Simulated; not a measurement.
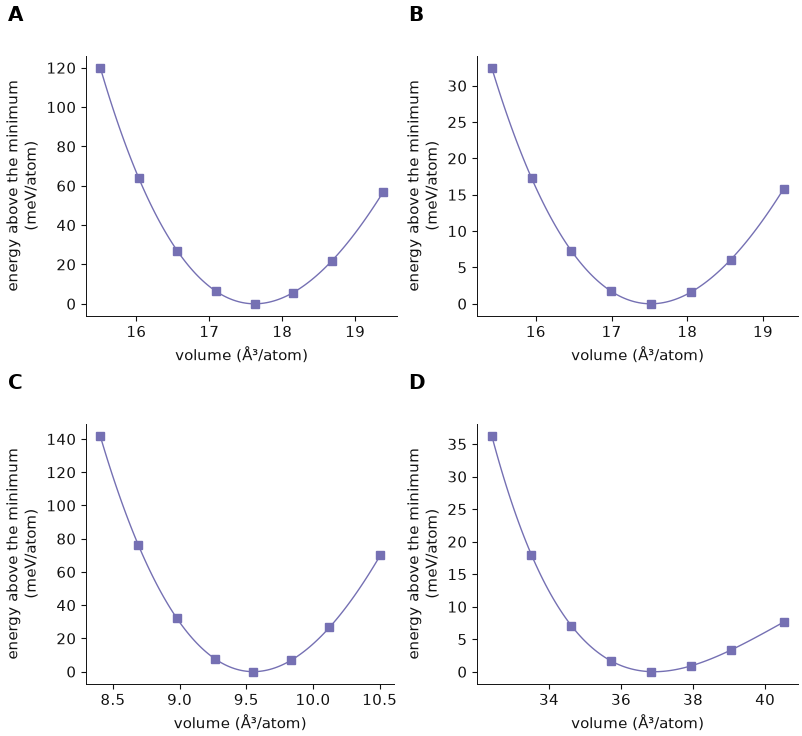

Each panel shows the energy above the minimum against volume for one of these solids: BiTeBr, P3m1 (No. 156); Li₃Sb, Fm-3m (No. 225); Si₃N₄, I-43d (No. 220); TiAs, P6_3/mmc (No. 194).

How it was computed, with an electronic-structure code: third-order Birch-Murnaghan fit to density functional energies at scaled volumes of the given relaxed cell, shape and atoms relaxed at each volume (as far as symmetry leaves them free); energies count from the fitted minimum; plane waves with PAW datasets, Γ-centred k mesh. Level: r2SCAN, no spin polarisation.

### Which panel belongs to which solid?

A is TiAs (energy above the minimum from 0.1 meV/atom to 120.1 meV/atom, V0 17.62 Å³/atom, B0 122 GPa); B is Li₃Sb (energy above the minimum from 0.0 meV/atom to 32.5 meV/atom, V0 17.52 Å³/atom, B0 33.7 GPa); C is Si₃N₄ (energy above the minimum from −0.1 meV/atom to 142.1 meV/atom, V0 9.553 Å³/atom, B0 273 GPa); D is BiTeBr (energy above the minimum from 0.0 meV/atom to 36.3 meV/atom, V0 36.92 Å³/atom, B0 11.7 GPa).

For BiTeBr, limits of the calculation: pressure derivative unusual.

Timing: 32 of the runs behind this (inputs of 3 to 14 atoms) took 4.5 s to 4.5 min of wall time each (median 53 s), on 1 to 4 threads of various AMD EPYC, Arm Neoverse and Intel Xeon processors. The hosts were shared, and the program was a development build.
